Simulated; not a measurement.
## Single-point calculation, with input and output: Al2Ru

System: Al2Ru (6 atoms in the cell).
Method: DFT PBEsol, scalar-relativistic, plane waves, PAW, no spin polarisation.

The structure derives from a Materials Project entry. It belongs to a series of runs on one base structure; here: the database's cell and atoms. Figures and captions count atoms from 1; the log counts them from 0 in places.

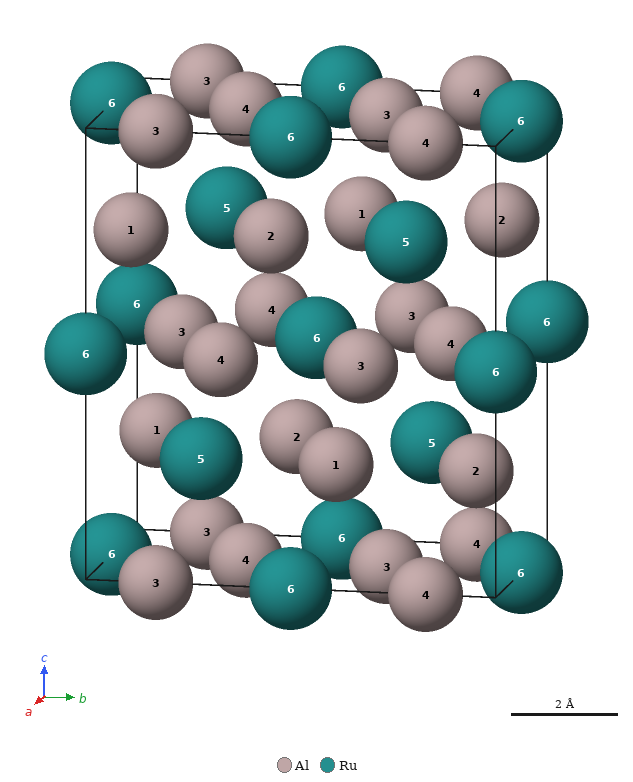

**Figure 1.** The structure as given in the input (spheres-only view of the cell 4 times as large as that of the calculation, set on its symmetry axes, seen slightly off an axis; atoms are numbered from 1 in the order of the input).

Input
```yaml
crystal:
  lattice:
    - [0.0, 3.9898374997, 4.3915250777]
    - [2.3524746913, 0.0, 4.3915250777]
    - [2.3524746913, 3.9898374997, 0.0]
  atoms:
    - { symbol: Al, position: [0.07906103, 0.42093897, 0.07906103] }
    - { symbol: Al, position: [0.42093897, 0.07906103, 0.42093897] }
    - { symbol: Al, position: [0.17093897, 0.82906103, 0.17093897] }
    - { symbol: Al, position: [0.82906103, 0.17093897, 0.82906103] }
    - { symbol: Ru, position: [0.75, 0.75, 0.75] }
    - { symbol: Ru, position: [0.5, 0.5, 0.5] }
basis:
  ecutwfc: 420
kpoints:
  mp_grid: { grid: [10, 10, 10] }
hamiltonian:
  xc: pbesol
scf:
  occupations: { method: gaussian, width: 0.01 }
output:
  forces: true
  stress: true
  eigenvalues: true
  populations: true
  write_density: true
  write_potential: true
  elf: true
  volumetric_format: npy
```

Hardware: 1 thread of Intel Xeon @ 2.50GHz (Skylake/Cascade Lake), 192 GiB of memory available, shared host.

Launched with:
```bash
dft run input.yaml --threads 1 --pin off --max-ram 2560MiB --backend cpu --events-out ev --progress --plain --runs-dir out
```

Log
```
Engine: dft, x86_64-unknown-linux-gnu
Pseudopotentials: kind: paw
Pseudopotential: Al, paw, valence charge 3, recommended cutoff 420 eV (normal), Al.paw
Pseudopotential: Ru, paw, valence charge 16, recommended cutoff 420 eV (normal), Ru.paw
Functional definition: PBEsol
  exchange = pbesol_x
  correlation = pbesol_c
Crystal: 6 atoms, lattice volume = 82.438 Å³
Basis set: ecut = 420 eV, 1625 PW (Γ), exchange–correlation on 80×72×64 points (8 copies of the dense FFT grid, shifted against one another)
Bands: 28, of which v1, the nominal top of the filled ones, is band 22 counted from 1 (21 counted from 0)
Symmetry: 8 space group operations
Space group: Fddd (ITA 70), of the structure as read, at distance tolerance 4.4e-5 Å
k-points: 171 of 1000
Non-local potential: Al, projectors of the file, l = 0: 2, l = 1: 2, l = 2: 1
Non-local potential: Ru, projectors of the file, l = 0: 3, l = 1: 2, l = 2: 2, l = 3: 1
PAW form: soft (Blöchl's): semilocal exchange-correlation on the pseudo side does not see the compensation charge
PAW frozen core: Al, regenerated for the run's functional, and the local potential with it (the file was generated under x = pbe(κ = 0.804, μ = 0.2195149727645171), c = pbe(β = 0.06672455060314922))
PAW frozen core: Ru, regenerated for the run's functional, and the local potential with it (the file was generated under x = pbe(κ = 0.804, μ = 0.2195149727645171), c = pbe(β = 0.06672455060314922))
PAW one-centre angular grid: Al, 110 points (default); XC on 64 Gauss nodes
PAW one-centre angular grid: Ru, 590 points (default); XC on 64 Gauss nodes
Initial density: superposition of atomic densities (neutral atoms: chi_scale 0, normalization atom), corrected by the library's trained network
Initial wavefunctions: pseudopotential atomic-orbital guess
Functional: x = pbesol(κ = 0.804, μ = 0.12345679012345678), c = pbesol(β = 0.046)
SCF iter   1: F=—  HF=-13735.326425 eV  |F-HF|=—  |Δ(HF+E_count)|=         —  Δρ=6.57e-3  dr2=3.87e-2  ethr=1.77e-3  ⟨swp⟩=7.2  Hψ=22820  notcnv=0
preconditioner: auto → none  [insulator: Δε(μ)=0.159 eV  Ē_g=6.529 eV  σ=0.010 eV  W_gap=1.00  n_scr=16 (ndim 8)  ℏωp=21.6 eV  f_vac=0.000  D(μ)=0.00/eV (n_scr^D=0)  ε∞_Penn≈12.0]
SCF iter   2: F=—  HF=-13735.319922 eV  |F-HF|=—  |Δ(HF+E_count)|=   6.50e-3  Δρ=1.90e-3  dr2=1.40e-3  ethr=8.79e-5  ⟨swp⟩=3.0  Hψ=9223  notcnv=0  defer=250
SCF iter   3: F=—  HF=-13735.319836 eV  |F-HF|=—  |Δ(HF+E_count)|=   8.61e-5  Δρ=6.06e-4  dr2=9.00e-5  ethr=3.19e-6  ⟨swp⟩=2.3  Hψ=7732  notcnv=0  defer=250
SCF iter   4: F=—  HF=-13735.319826 eV  |F-HF|=—  |Δ(HF+E_count)|=   9.80e-6  Δρ=3.41e-5  dr2=8.40e-7  ethr=2.05e-7  ⟨swp⟩=1.3  Hψ=4623  notcnv=0  defer=250
iter 5 did not close the SCF: its close was put off for the readings that it lacked (scf_convergence_deferred on its scf_iter line)
SCF iter   5: F=-13735.319826 eV  HF=-13735.319826 eV  |F-HF|=1.31e-9  |Δ(HF+E_count)|=   2.36e-7  Δρ=1.04e-5  dr2=3.40e-8  ethr=1.91e-9  ⟨swp⟩=2.0  Hψ=8196  notcnv=0  defer=250
SCF iter   6: F=-13735.319826 eV  HF=-13735.319826 eV  |F-HF|=6.18e-11  |Δ(HF+E_count)|=   6.18e-9  Δρ=1.55e-6  dr2=6.96e-10  ethr=7.73e-11  ⟨swp⟩=8.6  Hψ=28511  notcnv=0
SCF 1 converged in 6 iterations: F = -13735.319826 eV  dr2 = 6.96e-10
  greatest PAW one-centre occupation: 0.999 electrons in one spin orbital (limit 2), on the Ru atom at site 5 (counted from 0), in its partial waves of l = 0
SCF converged after 6 iterations
Free energy (F): -13735.319826 eV
Harris-Foulkes:  -13735.319826 eV  (|F-HF|=6.18e-11)
Internal energy: -13735.319826 eV  (E = F + TS)
E sigma→0 (E₀):  -13735.319826 eV
Fermi energy:    14.122244 eV
--- Per-component energies (eV) ---
  E_band       = -290.505399
  E_kinetic    = 1133.433783
  E_local      = -4206.612822  (includes V_loc(G=0)·N_el)
  E_nonlocal   = 732.894477
  E_hartree    = 1556.383566
  E_xc         = -542.023565
  E_vxc        = -601.047224  (∫ρ·V_xc dr)
  E_paw        = -8620.070193  (= ΣΔE_a)
  E_vpaw       = -461.940270  (= ΣTr[D̂ρ^β])
  E_aug_tail   = -0.000401  (compensation charges beyond the density's cutoff)
  E_ewald      = -3789.907819
  E_core_change = 0.583148  (= ΣΔE_core)
  E_smearing   = -0.000000  (= −TS)
  E_closure    = -0.000000  (closes the sum)
  Σ components = -13735.319826   (vs F -13735.319826, Δ=0.00e0)
--- Forces (eV/Å), atoms counted from 1 ---
  atom   1  Al     0.00000000    -0.01498301     0.00000000
  atom   2  Al     0.00000000     0.01498301     0.00000000
  atom   3  Al     0.00000000     0.01498301     0.00000000
  atom   4  Al     0.00000000    -0.01498301     0.00000000
  atom   5  Ru     0.00000000     0.00000000     0.00000000
  atom   6  Ru     0.00000000     0.00000000     0.00000000
  max |Σ_I F_I| component: 6.94e-18 eV/Å
--- Stress (GPa, compression-positive) ---
       -0.523769       0.000000       0.000000
        0.000000      -0.361443       0.000000
        0.000000       0.000000      -0.698229
  P = ⅓ Tr σ = -0.5278 GPa (-5.278 kbar)
--- Band table (eV; the first three rows and the last of 171) ---
  k-point 0: bands = ["-58.4138", "-58.4011", "-28.5735", "-28.4894", "-28.4874", "-28.4382", "-28.4267", "-28.4217", "3.0375", "7.8520", "9.4152", "9.4623", "9.9500", "10.4286", "10.6242", "10.6542", "10.7997", "11.1254", "12.0760", "12.8364", "12.8626", "14.0821", "15.7526", "16.3687", "16.4312", "16.6756", "16.8593", "17.5015"]
  k-point 1: bands = ["-58.4135", "-58.4013", "-28.5725", "-28.4962", "-28.4818", "-28.4386", "-28.4268", "-28.4217", "3.1558", "7.8558", "9.0411", "9.4822", "9.6910", "10.6098", "10.6603", "10.8234", "10.9891", "11.1846", "11.9893", "12.7643", "12.8691", "13.5792", "15.6496", "15.8338", "16.3621", "16.5951", "16.8539", "17.7895"]
  k-point 2: bands = ["-58.4129", "-58.4020", "-28.5696", "-28.5043", "-28.4769", "-28.4392", "-28.4272", "-28.4214", "3.5057", "7.8186", "8.4356", "9.2335", "9.6863", "10.5142", "10.6154", "10.9973", "11.1791", "11.6788", "11.9219", "12.5110", "12.7235", "12.9401", "14.9711", "15.7042", "16.2214", "16.3229", "17.3574", "18.0704"]
  k-point 170: bands = ["-58.4074", "-58.4074", "-28.5319", "-28.5319", "-28.4719", "-28.4719", "-28.4163", "-28.4163", "4.9660", "4.9660", "8.8993", "8.8993", "10.3393", "10.3393", "10.5881", "10.5881", "11.7459", "11.7459", "12.4936", "12.4936", "12.7349", "12.7349", "16.3325", "16.3325", "16.5506", "16.5506", "17.7101", "17.7101"]
--- Löwdin populations: 6 sites ---
  site symbol       q [e]
     0     Al      2.9327
     1     Al      2.9327
     2     Al      2.9327
     3     Al      2.9327
     4     Ru     16.0046
     5     Ru     16.0046
  spilling = 0.005908 (of n_electrons = 44.000000)
```

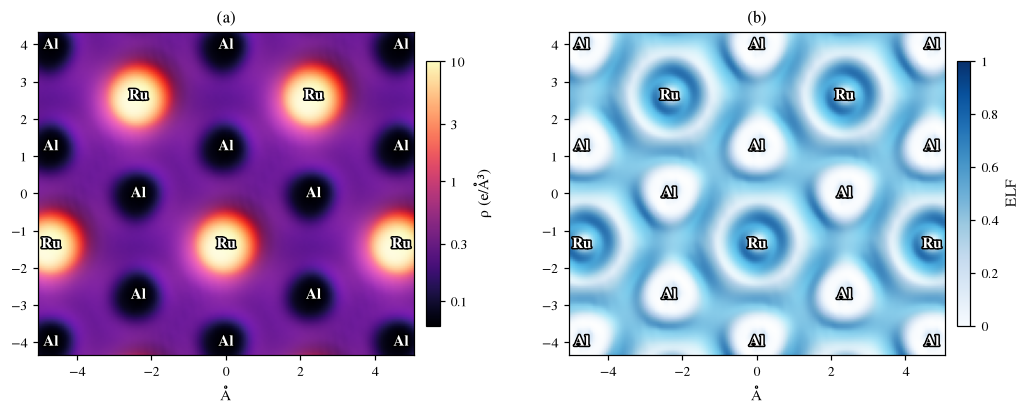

**Figure 2.** (a) valence pseudo-density; (b) electron localisation function on the (001) plane of the conventional cell. The section cuts through Al and Ru sites. Al–Ru (2.63 Å): ρ at the midpoint is about 0.35 e/Å³; the ELF is about 0.40 at the midpoint. Al–Al (2.67 Å): ρ at the midpoint is about 0.23 e/Å³; the ELF is about 0.50 at the midpoint. Al–Ru (2.72 Å): the density is about 0.32 e/Å³ at the midpoint; the ELF is about 0.40 at the midpoint. Al–Al (2.73 Å): ρ is about 0.2 e/Å³ halfway; the ELF is about 0.50 at the midpoint. Away from the nuclei the density in this plane falls to 0.2 e/Å³ at its lowest. The strong features right at Ru lie inside the PAW spheres (semicore, d or f shells) and say nothing about bonding. The plotted fields are those of the smooth pseudo-waves, so they aren't physical inside the PAW spheres.

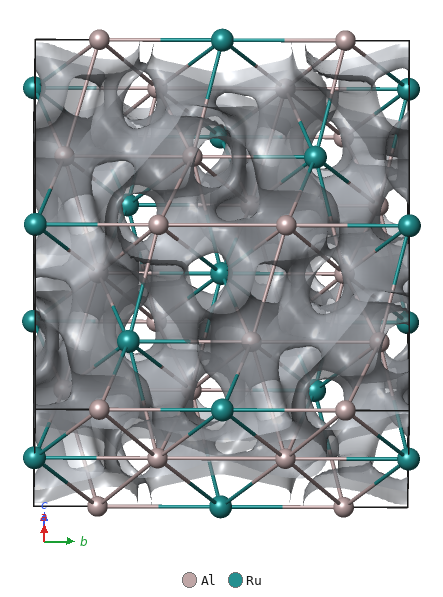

**Figure 3.** Isosurface of the electron localisation function at 0.5 (grey), seen at an oblique angle. Core shells and regions of very low density are left out. Sticks mark near contacts. The outline is the cell set on symmetry axes. The ELF exceeds this value in one network that runs through the whole crystal, counted in one cell of 24 atoms. Along the contacts the grid gives the following. Al–Ru (2.57 Å): the ELF is about 0.40 at the midpoint. Al–Al (2.60 Å): the ELF peaks at about 0.65 between the atoms.

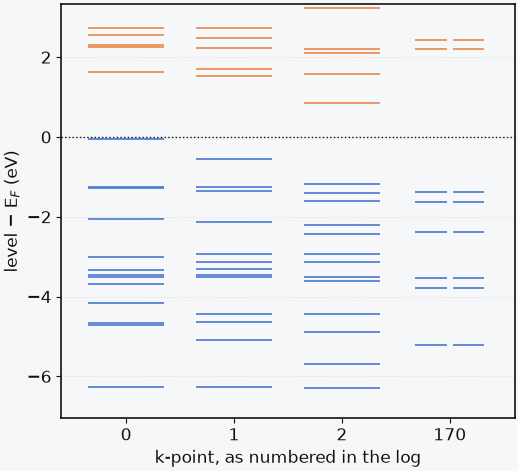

**Figure 4.** Kohn–Sham levels near the Fermi level (dotted) at the few k-points that the log prints; levels within 0.02 eV of each other stand side by side. Among these points the highest filled and lowest empty levels are 0.89 eV apart; the gap on the full mesh, 0.08 eV, has an edge at a point that isn't printed.

Key numbers

| quantity | value |
| --- | --- |
| outcome | converged |
| space group (tolerance 0.01 Å) | Fddd (70) |
| electrons treated | 44 |
| free energy | −13735.3198 eV |
| Fermi energy | 14.122 eV |
| gap on the k-point mesh | 0.08 eV |
| pressure | −0.53 GPa |
| largest force (length of the vector) | 0.015 eV/Å |
| wall time | 39 s |
| peak memory | 0.59 GiB |
